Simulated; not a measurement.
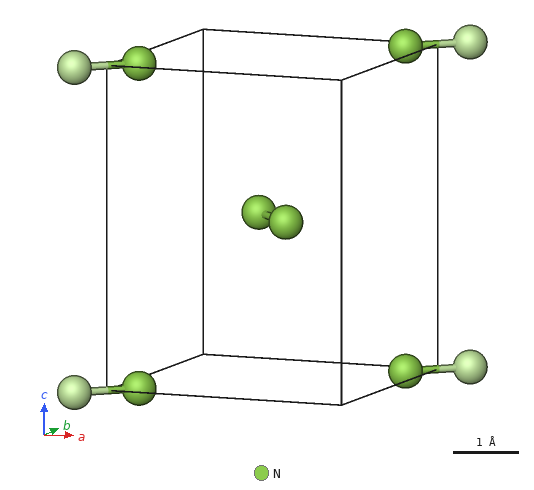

Ball-and-stick representation of a periodic structure, projected slightly off an axis. The frame is the conventional unit cell; atoms at its boundary are shown with their periodic copies. Every bond is drawn to its end, so some atoms lie outside the box, in fainter colours.

Q: What is the cell content?

A: 4 (nitrogen), counting shared atoms by their share.

Q: What lattice type does the structure have?

A: Primitive tetragonal.

Q: Determine the space group.

A: P4_2/mnm (No. 136), with N on 4f.

Q: Give the coordination environment of N.

A: Each N has one N at about 1.1 Å.

Q: In how many dimensions do the bonds extend?

A: The bonds build separate N2 groups.

Its origin is a structure listed in the Materials Project. Earlier steps of the study may have refined or changed the cell and positions. It was run through an electronic-structure code as a DFT input.

Time and hardware: the run behind this (4 atoms in its input) took 12 min of wall time on 2 threads of Arm Neoverse V1, with a peak memory of 1.3 GiB. The host was shared, and the program was a development build.
